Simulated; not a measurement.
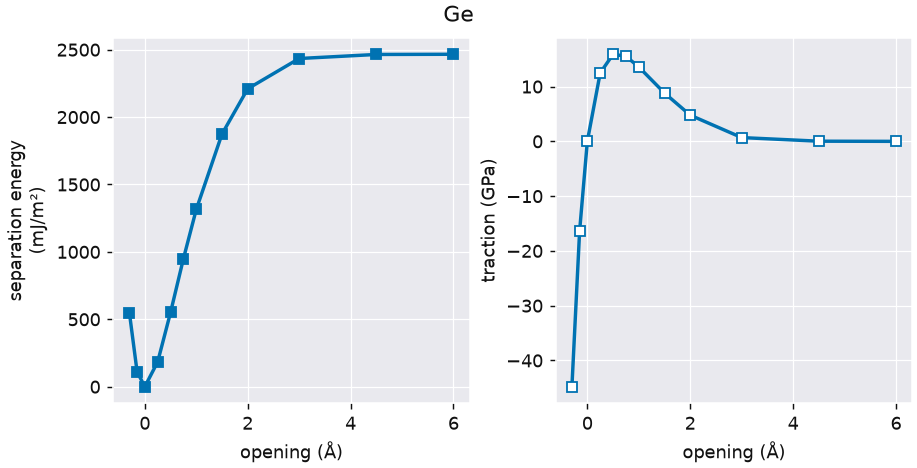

Calculation: rigid opening of a crystal across a plane by lengthening cell vector c along the normal, one cut a cell, unrelaxed, by plane-wave density functional theory with PAW datasets, free energies less that of the undisturbed cell; scalar-relativistic. Level: PBEsol, no spin polarisation.

wave cutoff 420 eV; k mesh 11×11×3; occupations Gaussian; smearing width 0.15 eV; k shift (0, 0, 0) (mesh steps); start relaxed; height of the cut 0 (fraction of cell vector c).

Structure:
```yaml
crystal:
  lattice:
    - [-2.00208, -3.46771, 0.00000]
    - [2.00208, -3.46771, 0.00000]
    - [0.00000, 0.00000, 13.14505]
  atoms:
    - { symbol: Ge, position: [0.00000, 0.00000, 0.15681] }
    - { symbol: Ge, position: [0.00000, 0.00000, 0.34319] }
    - { symbol: Ge, position: [0.00000, 0.00000, 0.65681] }
    - { symbol: Ge, position: [0.00000, 0.00000, 0.84319] }
    - { symbol: Ge, position: [0.66667, 0.66667, 0.09414] }
    - { symbol: Ge, position: [0.33333, 0.33333, 0.40586] }
    - { symbol: Ge, position: [0.33333, 0.33333, 0.59414] }
    - { symbol: Ge, position: [0.66667, 0.66667, 0.90586] }
```

Separation energy and traction against opening for Ge, space group P6_3/mmc (No. 194).

The energy levels off at about 2470 mJ/m², the work of separating the two rigid halves, or 1230 mJ/m² for each new face on average. The energy rises on both sides of the starting structure, which is therefore the lowest of these points. The separation energy is 549.5 mJ/m² at opening −0.30 Å and 2466.0 mJ/m² at 6.00 Å; the lowest computed point is at opening 0.00 Å (0.0 mJ/m²), in a single well. The traction goes from −44.79 GPa at opening −0.30 Å to 0.00 GPa at 6.00 Å, not monotonically, with a high of 15.90 GPa at 0.50 Å. The greatest sampled traction is 15.9 GPa.

Note: odd k mesh can miss points on the zone edge.

Run times: 12 of the runs behind this (PBEsol single point; inputs of 8 atoms) took 9.5 to 41 s of wall time each (median 19 s), on 2 threads of Arm Neoverse V1. Launch command: `dft run input.yaml --threads 2 --pin off --max-ram 5120MiB --backend cpu --events-out ev --progress --plain --runs-dir out`. The hosts were shared with other jobs. The program was a development build.
